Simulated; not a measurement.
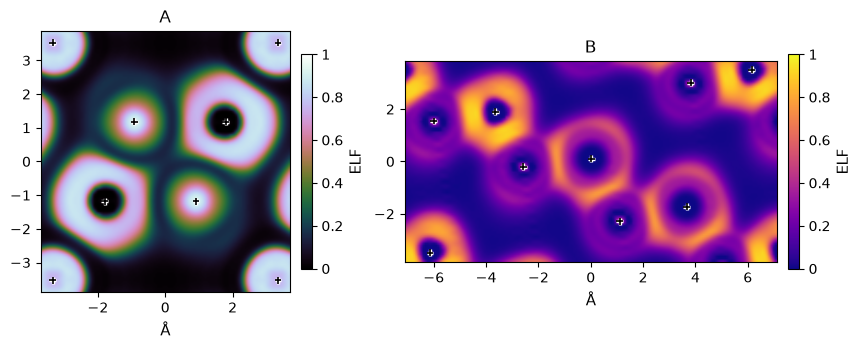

The electron localisation function of 2 systems, each on a plane through atoms (crosses mark nuclei in the plane).

All numbers below come from DFT, HSE06, plane waves, PAW.

System 1: CaCd2P2, the (110) plane of the conventional cell. Space group P-3m1; started from the measured structure prototype, which need not be the ambient phase; changed on purpose from its base cell (hydrostatic strain -5.0%); computed pressure about 13 GPa in this cell.

```cif
data_structure
_symmetry_space_group_name_H-M 'P 1'
_symmetry_Int_Tables_number 1
_cell_length_a 4.0760
_cell_length_b 4.0760
_cell_length_c 6.6928
_cell_angle_alpha 90.000
_cell_angle_beta 90.000
_cell_angle_gamma 120.000
_cell_volume 96.30
loop_
_atom_site_label
_atom_site_type_symbol
_atom_site_fract_x
_atom_site_fract_y
_atom_site_fract_z
_atom_site_occupancy
Ca1 Ca 0.00000 0.00000 0.00000 1
Cd1 Cd 0.33333 0.66667 0.63645 1
Cd2 Cd 0.66667 0.33333 0.36355 1
P1 P 0.33333 0.66667 0.23171 1
P2 P 0.66667 0.33333 0.76829 1
```

System 2: Ga2SbP, the (010) plane of the conventional cell. Space group Cm; started from the ordered alloy on zincblende lattice prototype, which need not be the ambient phase.

```cif
data_structure
_symmetry_space_group_name_H-M 'P 1'
_symmetry_Int_Tables_number 1
_cell_length_a 13.5265
_cell_length_b 4.0944
_cell_length_c 7.1006
_cell_angle_alpha 90.000
_cell_angle_beta 100.050
_cell_angle_gamma 90.000
_cell_volume 387.22
loop_
_atom_site_label
_atom_site_type_symbol
_atom_site_fract_x
_atom_site_fract_y
_atom_site_fract_z
_atom_site_occupancy
P1 P 0.99829 0.00000 0.98919 1
P2 P 0.49829 0.50000 0.98919 1
Sb1 Sb 0.50164 0.00000 0.50524 1
Sb2 Sb 0.00164 0.50000 0.50524 1
P3 P 0.75359 0.50000 0.76112 1
P4 P 0.25359 0.00000 0.76112 1
Sb3 Sb 0.74707 0.00000 0.24293 1
Sb4 Sb 0.24707 0.50000 0.24293 1
Ga1 Ga 0.55044 0.00000 0.16108 1
Ga2 Ga 0.05044 0.50000 0.16108 1
Ga3 Ga 0.57442 0.50000 0.71028 1
Ga4 Ga 0.07442 0.00000 0.71028 1
Ga5 Ga 0.81973 0.00000 0.91964 1
Ga6 Ga 0.31973 0.50000 0.91964 1
Ga7 Ga 0.80481 0.50000 0.46052 1
Ga8 Ga 0.30481 0.00000 0.46052 1
```

Match each panel to its system.

Answer. Panel A is system 1, CaCd2P2: the plane holds Ca, Cd and P. Cd–P (2.51 Å): the ELF peaks at about 0.85 in the valence shell of P, 0.8 Å from its nucleus, and is about 0.35 at the midpoint. Panel B is system 2, Ga2SbP: the plane holds P, Sb and Ga. Ga–P (2.36 Å): the ELF peaks at about 0.90 in the valence shell of P, 0.8 Å from its nucleus, and is about 0.80 at the midpoint.

Of two timed runs behind this (HSE06 single point; inputs of 5 to 8 atoms), the shorter needed 65 s of wall time and the longer 3.7 min, on 4 threads of Arm Neoverse V1. Launch command of the longer: `dft run input.yaml --threads 4 --pin off --max-ram 6451MiB --backend cpu --events-out ev --progress --plain --runs-dir out`. The hosts were shared, so the times are rough. The program was a development build.
